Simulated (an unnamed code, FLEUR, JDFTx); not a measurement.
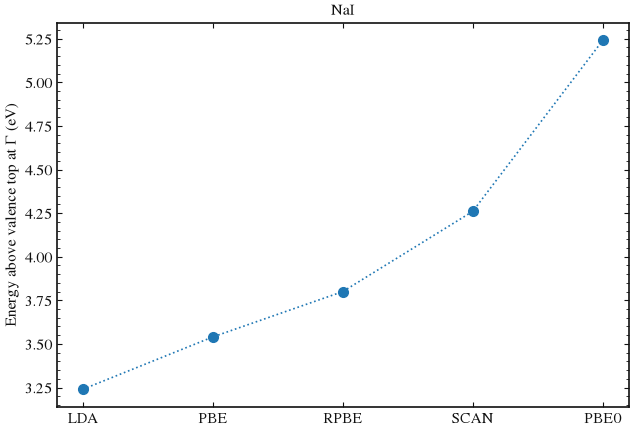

Lowest conduction level at Γ, counted from the valence-band top at Γ, by several methods on one cell of rocksalt NaI, space group Fm-3m (No. 225), 2 atoms in the primitive cell, volume scaled by a factor 1.04; cubic a = 6.558 Å. All runs are without spin-orbit coupling and carry no moments.

| method | program | Γ (eV) |
| --- | --- | --- |
| LDA | unnamed-code LAPW | 3.24 |
| PBE | unnamed-code LAPW | 3.54 |
| RPBE | JDFTx | 3.80 |
| SCAN | FLEUR | 4.26 |
| PBE0 | unnamed code | 5.24 |

Question: What does HSE06 give? It was run as: HSE06, unnamed-code PAW, 4×4×4 k mesh, 420 eV cutoff, Fermi-Dirac smearing of 0.05 eV (unnamed code).

Answer: HSE06 screens off the long-range part of PBE0's exact exchange, so it lies between PBE and PBE0, here 0.67 eV under PBE0 at Γ. HSE06 gives 4.57 eV at Γ, which is +1.03 eV from PBE at Γ.

Question: How do the methods rank at Γ?

Answer: From low to high: LDA 3.24, PBE 3.54, RPBE 3.80, SCAN 4.26, HSE06 4.57, PBE0 5.24 eV.

Settings. LDA: all-electron LAPW, 7×7×7 k mesh, Fermi-Dirac smearing of 0.05 eV (unnamed code). PBE: all-electron LAPW, 7×7×7 k mesh, Fermi-Dirac smearing of 0.05 eV (unnamed code). RPBE: PseudoDojo-SR-PBE-0.5-standard, 7×7×7 k mesh, 1197 eV cutoff, Fermi-Dirac smearing of 0.05 eV (JDFTx 1.7.0 (patched build)). SCAN: all-electron, 7×7×7 k mesh, Fermi-Dirac smearing of 0.05 eV (FLEUR MaX-R8.1 (later development tree)). PBE0: unnamed-code PAW, 4×4×4 k mesh, 420 eV cutoff, Fermi-Dirac smearing of 0.05 eV (unnamed code).

These are six of the 10 methods that were run on this cell. The runs come from different programs and meshes, which adds differences of its own. Spin-orbit coupling is left out, which matters for I. LDA, GGA and most meta-GGA functionals understate gaps. HSE06 and PBE0: the k mesh is thin for exact exchange. HSE06 and PBE0: the PAW data sets were made with another functional. RPBE: the potentials were made for another functional. SCAN: the meta-GGA is that of a development version, with a GGA for the radial functions and cores and without core tails.

Wall time of the runs with 2 atoms in the input: PBE single point in the unnamed code, 2.9 s on one thread; LDA single point in the unnamed code, 3.4 s on one thread; PBE0 single point in the unnamed code, 7 s on one NVIDIA H100 GPU, with 2 threads; HSE06 single point in the unnamed code, 7.6 s on one NVIDIA H100 GPU, with 2 threads. They ran on 1 to 2 threads of various AMD EPYC, Arm Neoverse and Intel Xeon processors, plus one NVIDIA H100 GPU for 2 of the runs. The times give a sense of scale, and aren't a controlled comparison. The hosts were shared with other jobs. The unnamed code was a development build.
